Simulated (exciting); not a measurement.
**Energy of TiSi along an even scaling of the cell**

System: TiSi (Cmmm, 2 atoms in the cell).
Method: Kohn-Sham DFT of a periodic cell, PBEsol, all-electron LAPW+lo, shipped species files, no spin polarisation (exciting sodium).

The 7 runs differ only in the geometry, by an even scaling of the cell at fixed fractional positions. The structure derives from a Materials Project entry.

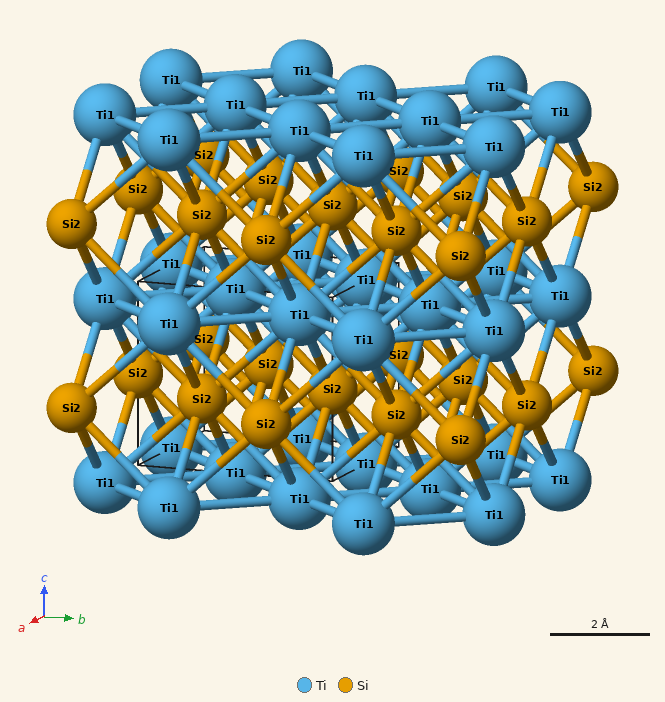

Figure 1. The structure of run 4 (ball-and-stick view of the cell 2 times as large as that of the calculation, set on its symmetry axes, repeated 2 × 2 × 2, seen slightly off an axis; atoms are numbered from 1 in the order of the input).

### Input of run 4
```
<input>
  <title>TiSi</title>
  <structure speciespath="./" tshift="false">
    <crystal scale="1">
      <basevect>3.432079013571 -4.001729394935 0.000000000000</basevect>
      <basevect>3.432079013571 4.001729394935 0.000000000000</basevect>
      <basevect>0.000000000000 0.000000000000 7.188393456152</basevect>
    </crystal>
    <species speciesfile="Ti.xml" rmt="2">
      <atom coord="0.500000000000 0.500000000000 0.000000000000"/>
    </species>
    <species speciesfile="Si.xml" rmt="2">
      <atom coord="0.000000000000 0.000000000000 0.500000000000"/>
    </species>
  </structure>
  <groundstate do="fromscratch" ngridk="10 10 7" rgkmax="9" gmaxvr="14" lmaxapw="10" lmaxmat="10" lmaxvr="8" xctype="GGA_PBE_SOL" stype="Fermi Dirac" swidth="0.00183747" nempty="14" ValenceRelativity="iora*" epsengy="1e-05" epspot="1e-05" maxscl="60" tforce="true" outputlevel="normal"/>
</input>
```

Command:
```bash
OMP_NUM_THREADS=1 exciting_smp
```

Run 3 has the same physical settings and fractional positions; its lattice vectors (Å) are:
```
   1.803989   -2.103411    0.000000
   1.803989    2.103411    0.000000
   0.000000    0.000000    3.778403
```

### Results, with one run withheld

| run | volume per atom (Å³) | free energy per atom, from the lowest run given (meV) |
| --- | --- | --- |
| 1 | 13.752 | 5.81 |
| 2 | 14.045 | 0.00 |
| 3 | 14.337 | ? |
| 4 | 14.630 | 5.35 |
| 5 | 14.922 | 15.38 |
| 6 | 15.215 | 29.75 |
| 7 | 15.508 | 48.00 |

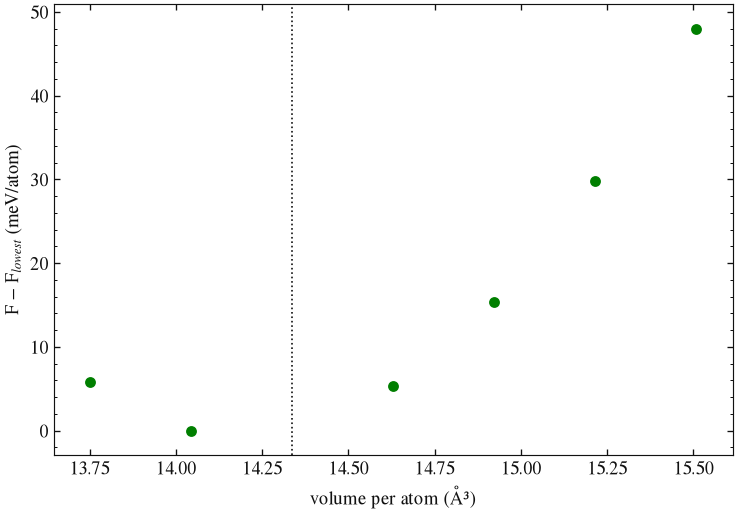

Figure 2. Free energy per atom of the runs given; the dotted line marks run 3.

Estimate the energy of run 3 from the others.

A cubic polynomial in V^(−2/3) (the Birch–Murnaghan form), fitted to the 6 runs given, misses them by under 0.01 meV per atom. With x = V^(−2/3) − 0.16697 Å⁻², it reads F = 6.0817 − 3689.7 x + 5.0404e+05 x² − 7576.2 x³ (meV per atom). At run 3 it gives 0.04 meV per atom, and the run itself gives 0.03. The fit has its minimum at 14.188 Å³ per atom, where V d²F/dV² gives 147 GPa. Cell shape and fractional positions are held, so this is the stiffness under even scaling; the relaxed bulk modulus wasn't computed.

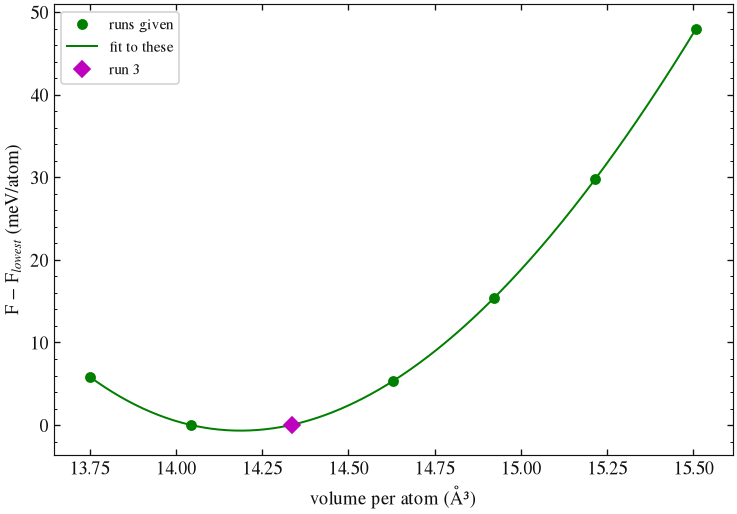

Figure 3. The fit and the withheld run.

### Some lines of the output (run 3)
```
[...]
 DOS at Fermi energy (states/Ha/cell)       :        28.50548985
 Absolute change in total energy   (target) :  0.133382E-03  ( 0.100000E-04)
 Total energy                               :     -1142.42739112
 Fermi energy                               :         0.38709084
 DOS at Fermi energy (states/Ha/cell)       :        28.50533726
 Absolute change in total energy   (target) :  0.234171E-04  ( 0.100000E-04)
 Total energy                               :     -1142.42739188
 DOS at Fermi energy (states/Ha/cell)       :        28.50533573
 Absolute change in total energy   (target) :  0.757879E-06  ( 0.100000E-04)
 Total energy                               :     -1142.42739148
 DOS at Fermi energy (states/Ha/cell)       :        28.50533566
 Absolute change in total energy   (target) :  0.400489E-06  ( 0.100000E-04)
 Total energy                               :     -1142.42739156
 DOS at Fermi energy (states/Ha/cell)       :        28.50533564
```

Wall times with 2 atoms in the input: PBEsol equation of state (6 runs), 6.2 to 7.6 min each; PBEsol single point, 7.2 min. They ran on one thread of Intel Xeon at 2.5 GHz (Skylake/Cascade Lake). Each time covers all that its run computed. The hosts were shared with other jobs, which can slow a run.
